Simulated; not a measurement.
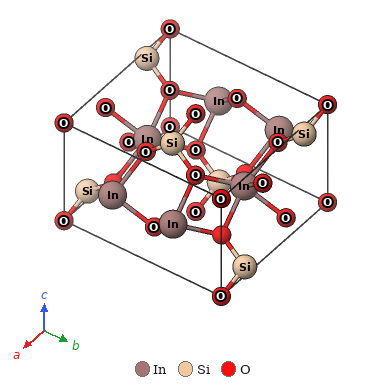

Structure drawing (ball-and-stick), viewed from a general direction. The lines enclose the conventional unit cell; boundary atoms appear with their images.

The composition is In2Si2O7.

How is In coordinated?

Answer. Each In has six O.

Describe the connectivity.

Answer. The bonds build a three-dimensional framework.

Origin of the cell: a measured structure from the Crystallography Open Database. Earlier steps of the study may have refined or changed the cell and positions. It was run through an electronic-structure code as a DFT input.

At this level of theory the cell isn't at rest (compressed, at 8 GPa), so its distances can differ from those at equilibrium, the more so the softer the solid.

Run time: the run behind this (11 atoms in its input) took 13 s on one thread of Intel Xeon Platinum 8375C (Ice Lake), with a peak memory of 0.54 GiB. The host was shared, so the time is rough. The program was a development build.
